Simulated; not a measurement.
# GdMg$_{3}$: what the fields show

```
Gd Mg
1.0
     7.31000    0.00000    0.00000
     0.00000    7.31000    0.00000
     0.00000    0.00000    7.31000
Gd Mg
4 12
Direct
  0.00000 0.00000 0.00000
  0.50000 0.50000 0.00000
  0.50000 0.00000 0.50000
  0.00000 0.50000 0.50000
  0.50000 0.00000 0.00000
  0.00000 0.50000 0.00000
  0.00000 0.00000 0.50000
  0.50000 0.50000 0.50000
  0.25000 0.25000 0.25000
  0.75000 0.75000 0.25000
  0.75000 0.25000 0.75000
  0.25000 0.75000 0.75000
  0.75000 0.25000 0.25000
  0.25000 0.75000 0.25000
  0.25000 0.25000 0.75000
  0.75000 0.75000 0.75000
```

Space group Fm-3m; spin-polarised.

All numbers below come from an electronic-structure code, DFT, PBE, PAW with the program's default frozen-core files, scalar-relativistic.

The density is the valence pseudo-density of a PAW calculation; it isn't the true density close to the nuclei.

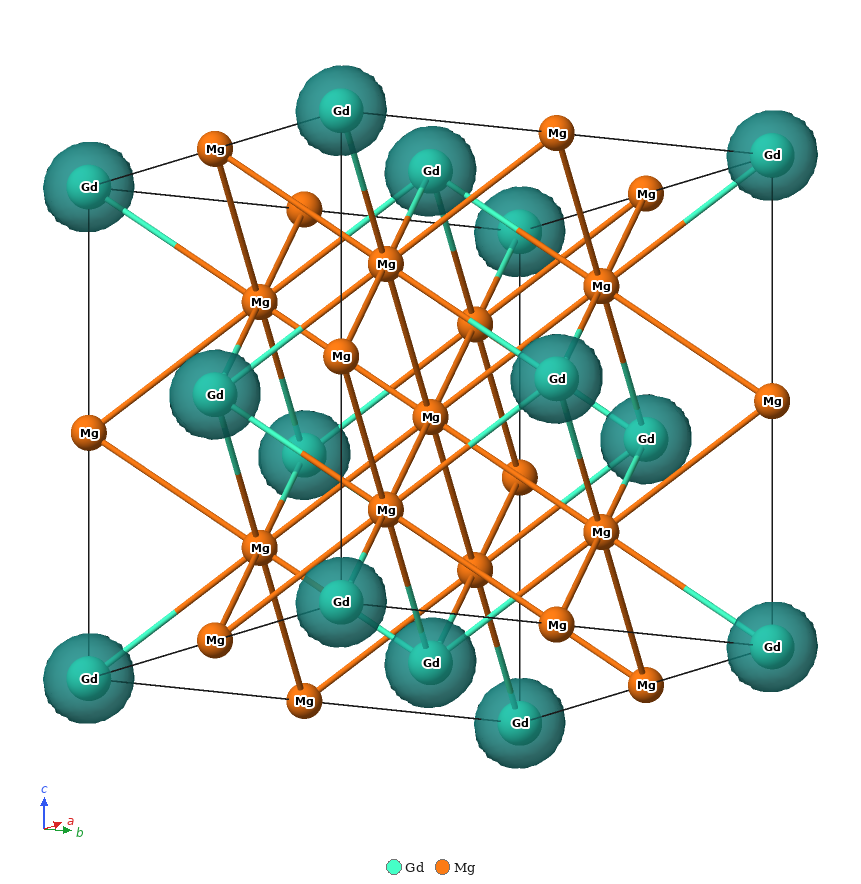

Figure 1. Isosurface of the magnetisation density (up minus down) at +1.5 e/Å³ (teal), seen at an oblique angle. Sticks mark near contacts.

> Where is the spin, and how is it ordered?

The spin density sits on Gd: +7.0 μB (×4) in one cell of 16 atoms: parallel moments, as they must be, since the calculation's own cell holds one magnetic site. The cell of the calculation (4 atoms) carries 7.2 μB of net spin moment.

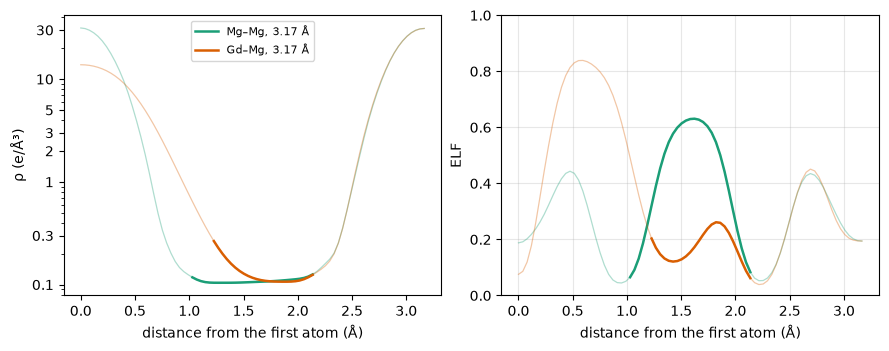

Figure 2. Valence charge density (pseudo) and electron localisation function along straight lines between neighbouring atoms. Thin, pale parts lie inside the atomic spheres.

> Compare the contacts.

Mg–Mg (3.17 Å): the density is about 0.11 e/Å³ at the midpoint; the ELF peaks at about 0.65 between the atoms.
Gd–Mg (3.17 Å): ρ at the midpoint is about 0.12 e/Å³; the ELF is about 0.15 at the midpoint (no shared electron pair shows on this line).

> Metal or insulator at this level of theory?

It has no gap at the Fermi level at this level of theory.

The run behind this (4 atoms in its input) took 1.8 s of wall time on 2 threads of AMD EPYC 9R45 (Zen 5), with a peak memory of 0.48 GiB. The command was `dft run input.yaml --threads 2 --pin off --max-ram 6144MiB --backend cpu --events-out ev --progress --plain --runs-dir out`. The host was shared, and the program was a development build.
